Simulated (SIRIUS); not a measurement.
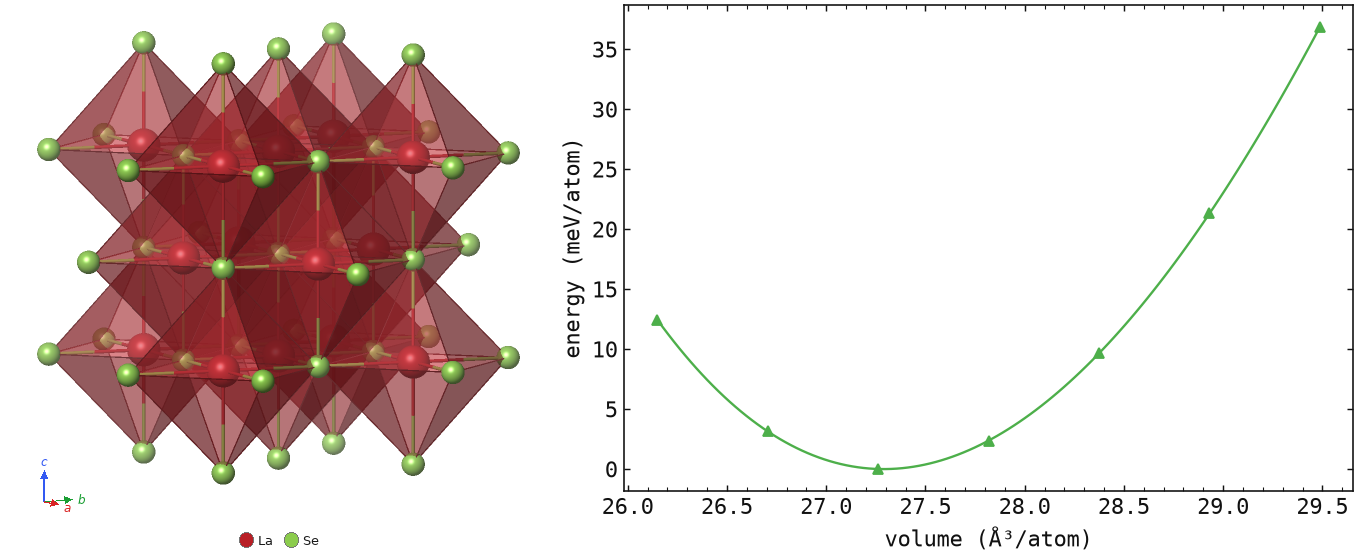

The picture above shows the energy against volume for LaSe, space group Fm-3m (No. 225). The conventional cell is drawn beside the plot.

Cell as given: a = 4.285 Å, b = 4.285 Å, c = 4.285 Å, α = 60.00°, β = 60.00°, γ = 60.00°; 2 atoms.

Calculation (SIRIUS 7.12.0): all-electron LAPW DFT, no spin polarisation; energies at scaled volumes of the given cell, shape and fractions fixed, counted from the fit's minimum, third-order Birch-Murnaghan fit. Level: PBEsol.

k mesh 8×8×8; occupations Fermi–Dirac; smearing width 0.05 eV; potentials all electron FP LAPW; program settings basis apw+lo standard, gk cutoff 3.51 1/bohr, pw cutoff 20 1/bohr.

Give the values behind the plot as a table.

```
volume (Å³/atom)  energy (meV/atom)
           26.15              12.46
           26.71               3.17
           27.26               0.01
           27.82               2.35
           28.37               9.65
           28.93              21.32
           29.49              36.84
```

The PBEsol equation of state behind this (2 atoms in its input) took 10 min on one thread of Arm Neoverse V1. The host was shared, so the time is rough.
